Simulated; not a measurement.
Al15NiN16 and related structures: several calculations on one system

Part 1: Relaxation

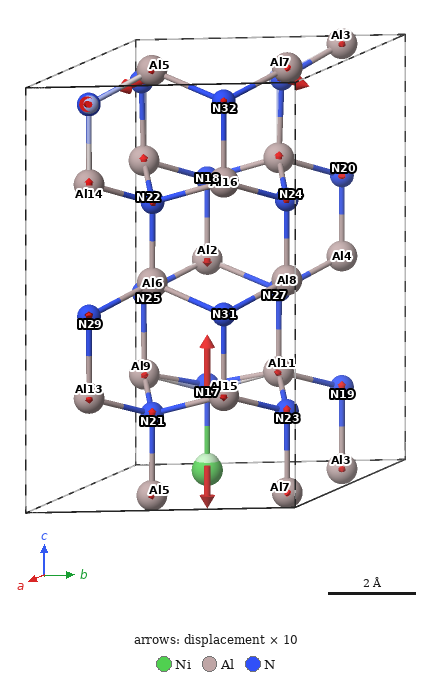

This is a relaxation of a defect cell of composition Al15NiN16 (cell charge −1). The starting structure is drawn faded, the final one solid; red arrows show the displacements, 10 times their true length.

A ball-and-stick model of the cell of the calculation, seen slightly off an axis.

Theory: DFT, PBE, plane-wave PAW, default files, scalar-relativistic.

Input
```yaml
crystal:
  lattice:
    - [6.226, 0.0, 0.0]
    - [-3.113, 5.391874164, 0.0]
    - [0.0, 0.0, 9.962]
  atoms:
    - { symbol: Ni, position: [0.1666666666, 0.3333333334, 0.0120457739], spin: 2.0 }
    - { symbol: Al, position: [0.1666666666, 0.3333333334, 0.5] }
    - { symbol: Al, position: [0.1666666666, 0.8333333334, 0.0] }
    - { symbol: Al, position: [0.1666666666, 0.8333333334, 0.5] }
    - { symbol: Al, position: [0.6666666666, 0.3333333334, 0.0] }
    - { symbol: Al, position: [0.6666666666, 0.3333333334, 0.5] }
    - { symbol: Al, position: [0.6666666666, 0.8333333334, 0.0] }
    - { symbol: Al, position: [0.6666666666, 0.8333333334, 0.5] }
    - { symbol: Al, position: [0.3333333334, 0.1666666666, 0.25] }
    - { symbol: Al, position: [0.3333333334, 0.1666666666, 0.75] }
    - { symbol: Al, position: [0.3333333334, 0.6666666666, 0.25] }
    - { symbol: Al, position: [0.3333333334, 0.6666666666, 0.75] }
    - { symbol: Al, position: [0.8333333334, 0.1666666666, 0.25] }
    - { symbol: Al, position: [0.8333333334, 0.1666666666, 0.75] }
    - { symbol: Al, position: [0.8333333334, 0.6666666666, 0.25] }
    - { symbol: Al, position: [0.8333333334, 0.6666666666, 0.75] }
    - { symbol: "N", position: [0.1666666666, 0.3333333334, 0.19] }
    - { symbol: "N", position: [0.1666666666, 0.3333333334, 0.69] }
    - { symbol: "N", position: [0.1666666666, 0.8333333334, 0.19] }
    - { symbol: "N", position: [0.1666666666, 0.8333333334, 0.69] }
    - { symbol: "N", position: [0.6666666666, 0.3333333334, 0.19] }
    - { symbol: "N", position: [0.6666666666, 0.3333333334, 0.69] }
    - { symbol: "N", position: [0.6666666666, 0.8333333334, 0.19] }
    - { symbol: "N", position: [0.6666666666, 0.8333333334, 0.69] }
    - { symbol: "N", position: [0.3333333334, 0.1666666666, 0.44] }
    - { symbol: "N", position: [0.3333333334, 0.1666666666, 0.94] }
    - { symbol: "N", position: [0.3333333334, 0.6666666666, 0.44] }
    - { symbol: "N", position: [0.3333333334, 0.6666666666, 0.94] }
    - { symbol: "N", position: [0.8333333334, 0.1666666666, 0.44] }
    - { symbol: "N", position: [0.8333333334, 0.1666666666, 0.94] }
    - { symbol: "N", position: [0.8333333334, 0.6666666666, 0.44] }
    - { symbol: "N", position: [0.8333333334, 0.6666666666, 0.94] }
magnetization:
  spin_polarized: true
total_charge: -1
kpoints:
  mp_grid: { grid: [4, 4, 2] }
scf:
  occupations: { method: fermi_dirac, width: 0.01 }
hamiltonian:
  xc: pbe
  pseudopotentials: { kind: paw }
output:
  forces: true
  stress: true
  populations: true
  efg:
    quadrupole_moments_barn: { Ni: 0.162, Al: 0.1466, "N": 0.02044 }
    contact_densities: true
  write_density: true
  write_potential: true
  elf: true
  volumetric_format: npy
relax:
  f_tol: 0.03
  max_steps: 40
```

Run as
```bash
dft run input.yaml --threads 4 --pin off --max-ram 8192MiB --backend cpu --events-out ev --progress --plain --runs-dir out
```

> Describe the change and its energy.

The atom that moves furthest is N17 (0.13 Å along +c). Largest moves by element: N 0.13 Å, Ni 0.10 Å, Al 0.02 Å. The cell stays as it was. Some distances before and after: Ni1–N17 1.773 → 2.004 Å, Al11–N17 1.894 → 1.848 Å, Ni1–N26 1.935 → 1.979 Å, Al10–N26 1.893 → 1.863 Å. Bond angles that change, for instance: Ni1–N26–Al10 111.8° → 106.3°, Ni1–N17–Al9 108.4° → 104.2°, N26–Al5–N30 110.5° → 106.7°. After 4 accepted moves (5 points after the start) the energy has fallen by 0.608 eV per cell of the calculation. The largest force component goes from 4.2 to 0.023 eV/Å. 1 step only repeated the SCF at the same geometry.

Limits of the set-up: the periodic images lie only 6.2 Å apart, so the values are limited by the cell's size; the cell is charged, on a uniform background, and energies carry no finite-size correction.

Part 2: Relaxation

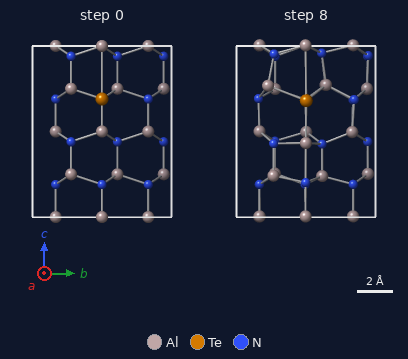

The structure of a defect cell of composition Al24TeN23 before (left) and after (right) a relaxation, at one scale.

Style: ball-and-stick. Shown: the cell of the calculation, reduced to other axes (origin shifted), along the a axis. Lengths and directions refer to the drawn axes.

These are results of DFT, PBE, plane-wave PAW, default files, scalar-relativistic, not measurements. Settings: plane-wave cutoff 420 eV; k-point mesh 3 × 4 × 2; occupations fermi dirac; smearing width 0.01 eV; collinear spin; atoms relaxed in a fixed cell; force threshold 0.03 eV/Å; at most 40 steps.

Describe what moved and what it gained.

After 8 geometry steps the energy has fallen by 17.255 eV per cell of the calculation. Largest force component: 21 eV/Å at the start, 0.02 eV/Å at the end. An Al atom moves most: 0.67 Å along −c. Largest moves by element: Al 0.67 Å, N 0.18 Å, Te 0.10 Å. The cell doesn't change. Among the contacts that change: Al–N 3.088 → 2.300 Å, Al–Al 3.113 → 2.417 Å, Al–Te 1.893 → 2.467 Å, Al–Te 1.894 → 2.399 Å. New near contacts form, among them: Al–N (3.09 → 2.30 Å). Bond angles that change, for instance: Al–N–Al 110.5° → 79.4°, Te–Al–N 110.5° → 91.3°, Al–N–Al 110.5° → 91.8°. The program noted that the starting moments weren't kept. Cost: 8.4 min on 4 threads of Arm Neoverse V2, with other jobs on the host, peak memory 3 GiB.

Limits of the set-up: the periodic images lie only 6.2 Å apart, so the values are limited by the cell's size.

Part 3: Defect

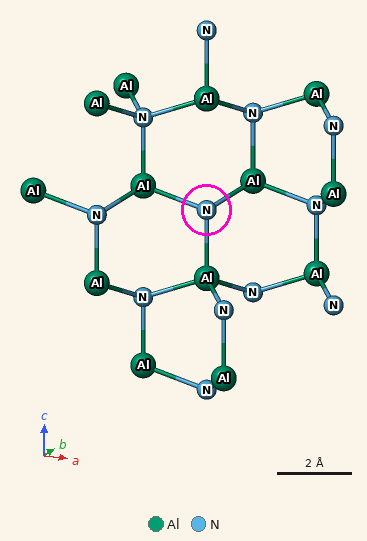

Perfect AlN. Style: ball-and-stick. Shown: the atoms within 5.0 Å of one point, in a slice 3.4 Å thick across the line of sight, slightly off an axis.

These are results of DFT, PBE, plane-wave PAW, default files, scalar-relativistic, not measurements. (plane-wave cutoff 420 eV; k-point mesh 3 × 4 × 2; occupations fermi dirac; smearing width 0.01 eV; collinear spin) The axes drawn are those of the host's conventional cell.

A nitrogen atom is replaced by carbon at the ringed place, in charge state 0. The supercell has 48 sites, and the atoms are relaxed at the host's cell.

Q: How do the neighbours respond?

A: In the host the N atom has 4 Al at 1.89 Å; the C atom ends with 4 Al at 1.93 to 1.99 Å. Of the host's atoms, an aluminium atom moves furthest from its site, by 0.08 Å. The cell's net moment is 1.00 μB. Relaxing the atoms from the host's sites lowers the energy by 0.20 eV.

The relaxed defect, seen from the same direction:

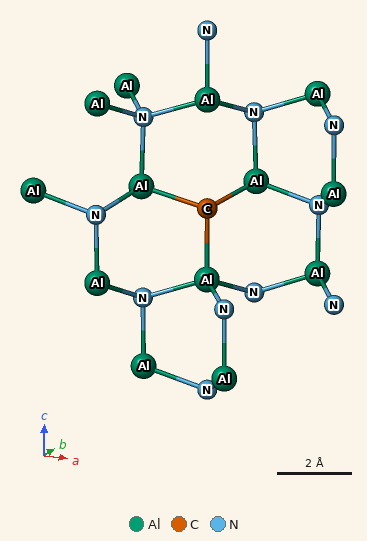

Limits of the set-up: the periodic images lie only 6.2 Å apart, so the values are limited by the cell's size.

Part 4: Defect

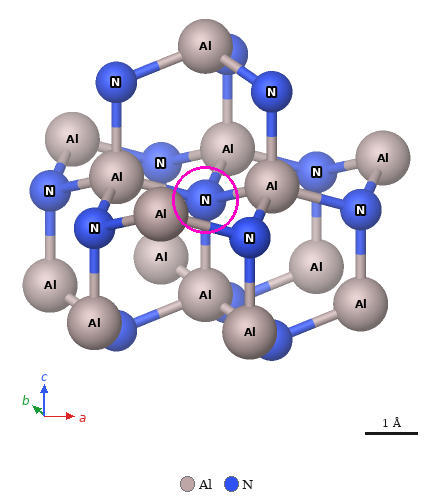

Perfect AlN. The picture is a ball-and-stick view of the atoms within 3.8 Å of one point, seen slightly off an axis.

The calculation used an electronic-structure code, DFT, PBE, plane-wave PAW, default files, scalar-relativistic. Settings: plane-wave cutoff 420 eV; k-point mesh 3 × 4 × 2; occupations fermi dirac; smearing width 0.01 eV; collinear spin. The axes drawn are those of the host's conventional cell.

A nitrogen atom is replaced by oxygen at the ringed place, in charge state 0. The supercell has 48 sites, and the atoms are relaxed at the host's cell.

Q: Predict the relaxed surroundings of the defect.

A: In the host the N atom has 4 Al at 1.89 to 1.90 Å; the O atom ends with 4 Al at 1.93 to 1.95 Å. Of the host's atoms, an aluminium atom moves furthest from its site, by 0.10 Å. The O atom itself moves about 0.06 Å from where it was put, the exact value depending on how a shift of the host is counted. The cell ends without a net magnetic moment.

The relaxed defect, seen from the same direction:

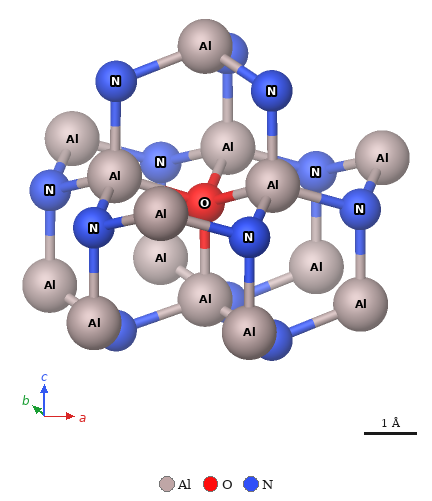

Limits of the set-up: the periodic images lie only 6.2 Å apart, so the values are limited by the cell's size.
